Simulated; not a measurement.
**NiO₂: density, localisation and related maps**

Input

```
crystal:
  lattice:
    - [2.9121517351, 0.0, 0.0]
    - [-1.4560758676, 2.5219973823, 0.0]
    - [0.0, 0.0, 10.55527]
  atoms:
    - { symbol: Ni, position: [0.0, 0.0, 0.5], spin: 1.0 }
    - { symbol: Ni, position: [0.0, 0.0, 0.0], spin: -0.5 }
    - { symbol: O, position: [0.3333333333, 0.6666666667, 0.589079] }
    - { symbol: O, position: [0.3333333333, 0.6666666667, 0.910921] }
    - { symbol: O, position: [0.6666666667, 0.3333333333, 0.410921] }
    - { symbol: O, position: [0.6666666667, 0.3333333333, 0.089079] }
hamiltonian:
  xc: pbesol
  pseudopotentials: { kind: paw }
magnetization:
  spin_polarized: true
kpoints:
  mp_grid: { grid: [10, 10, 3] }
scf:
  occupations: { method: fermi_dirac, width: 0.05 }
output:
  forces: true
  stress: true
  eigenvalues: true
  write_density: true
  write_potential: true
  elf: true
  volumetric_format: npy
```

Command:

```sh
dft run input.yaml --threads 2 --pin off --max-ram 5632MiB --backend cpu --events-out ev --progress --plain --runs-dir out
```

Below, planes, directions and counts refer to the conventional cell (a = 2.91 Å, b = 2.91 Å, c = 10.56 Å, α = 90.00°, β = 90.00°, γ = 120.00°).

Space group P6₃/mmc (the run itself found P-3m1); a cell that goes back to a database of computed crystals (as listed there, or changed since), not necessarily the ambient phase; not relaxed (largest force 1.0 eV/Å); computed pressure about −15 GPa in this cell; the program warned that a starting moment wasn't kept; spin-polarised, but the moments vanished.

Level of theory: Kohn-Sham DFT of a periodic cell, PBEsol, built-in PAW.

In a PAW calculation such maps are meaningful between the atoms, not at the nuclei.

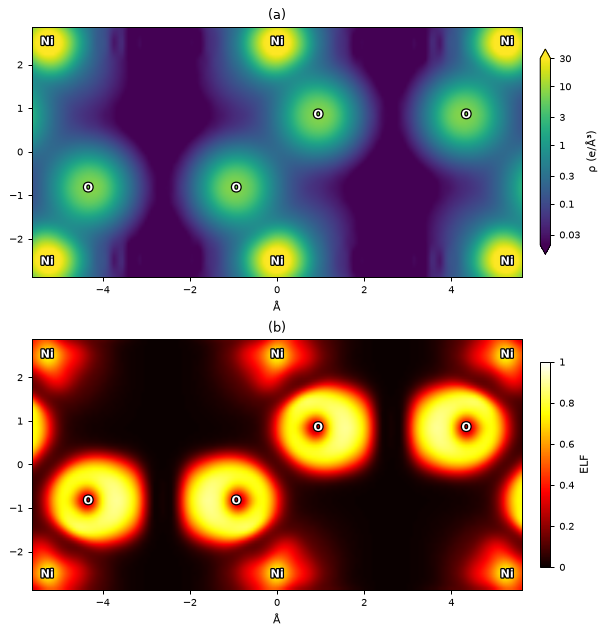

Figure 1. (a) valence electron density; (b) ELF on the (110) plane of the conventional cell.

Question: Interpret the plot.

Answer: The section cuts through Ni and O sites.
Ni–O (1.93 Å): ρ is about 0.73 e/Å³ halfway; the ELF peaks at about 0.85 in the valence shell of O, 0.7 Å from its nucleus, and is about 0.30 at the midpoint (no localised pair shows between them).
The density dies away to nearly zero in the voids.
The features right at Ni lie inside the PAW spheres, where the map follows smoothed inner orbitals and isn't to be read closely.

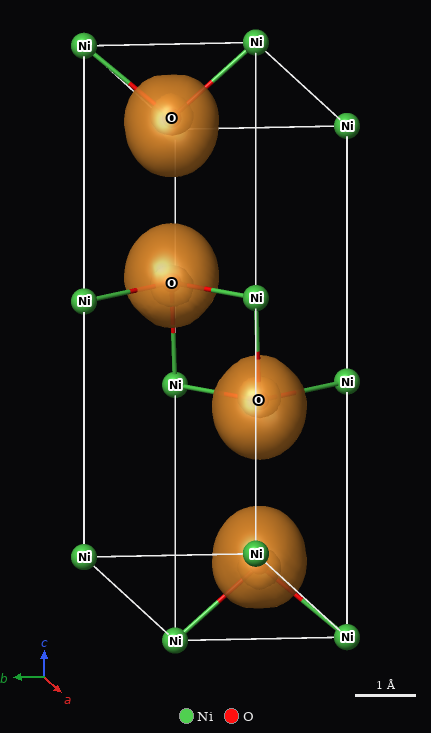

Figure 2. Isosurface of the electron localisation function at 0.7 (orange), seen at an oblique angle. Core shells and regions of very low density are left out. Sticks mark near contacts.

Question: Where are the electrons localised?

Answer: At this value the surface marks out four regions wrapped around O (the valence shell of each), counted in one cell of 6 atoms. Regions shared between cells count once.

Question: Does the calculation give a band gap?

Answer: It is gapped, with a Kohn–Sham gap of 0.91 eV on the k-point mesh, an upper bound to the gap of this method.

The PBEsol single point behind this (6 atoms in its input) took 6.8 s of wall time on 2 threads of AMD EPYC 9R45 (Zen 5), with a peak memory of 0.6 GiB. The host was shared, so the time is rough. The program was a development build.
